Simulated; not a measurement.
Input of the run:

```
crystal:
  lattice:
    - [2.2819410305, 1.3174792682, 7.0785704419]
    - [-2.2819410305, 1.3174792682, 7.0785704419]
    - [0.0, -2.6349585365, 7.0785704419]
  atoms:
    - { symbol: Pb, position: [0.0, 0.0, 0.0] }
    - { symbol: I, position: [0.244926681, 0.244926681, 0.244926681] }
    - { symbol: I, position: [0.755073319, 0.755073319, 0.755073319] }
kpoints:
  mp_grid: { grid: [6, 6, 6] }
  band_path:
    path:
      - [[0.0, 0.0, 0.0], [0.5, 0.5, 0.5], [0.810239012003, 0.189760987997, 0.5]]
      - [[0.5, -0.189760987997, 0.189760987997], [0.5, 0.0, 0.0], [0.0, 0.0, 0.0], [0.344880493999, -0.344880493999, 0.0]]
      - [[0.655119506001, 0.0, 0.344880493999], [0.5, 0.0, 0.5], [0.0, 0.0, 0.0]]
    npoints: 10
hamiltonian:
  xc: pbe
scf:
  occupations: { method: fermi_dirac, width: 0.02 }
  n_extra_bands: 4
output:
  forces: true
  stress: true
  eigenvalues: true
  write_density: true
  write_potential: true
  elf: true
  volumetric_format: npy
```

System: PbI₂, space group R-3m, 3 atoms in the primitive cell, relaxed with r2SCAN+rVV10.

Method: PBE, built-in PAW set, no spin polarisation, no spin-orbit coupling, 6×6×6 k mesh, 420 eV cutoff, Fermi-Dirac smearing of 0.02 eV.

Predict the main features of the density of states.

There is a gap; over the k points computed it is 2.24 eV (direct to within 0.02 eV). Within the window shown, the tallest peak of the filled states lies 1.0 eV under the valence-band top, at about 5.4 states per eV and cell.

Spin-orbit coupling is left out, which matters for Pb and I.

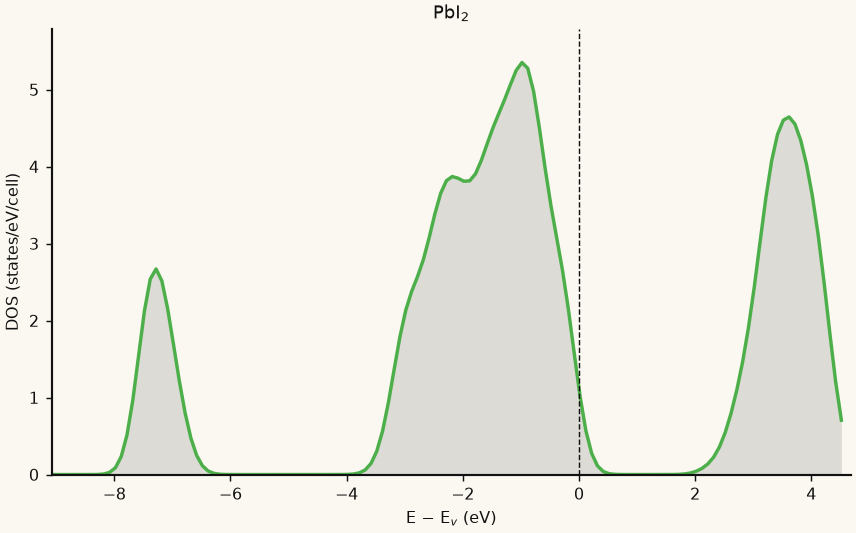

Density of states. Energies are counted from the top of the valence band. The DOS curve is built from the levels of the k mesh with Gaussians 0.55 eV wide, which also blur the band edges; ripples of that width can come from the mesh.

Cost: the PBE band structure behind this (3 atoms in its input) took 3.5 s on 2 threads (processor not recorded). Launch command: `dft run input.yaml --threads 2 --pin off --max-ram 2211MiB --backend cpu --events-out ev --progress --plain --runs-dir out`. The program was a development build.
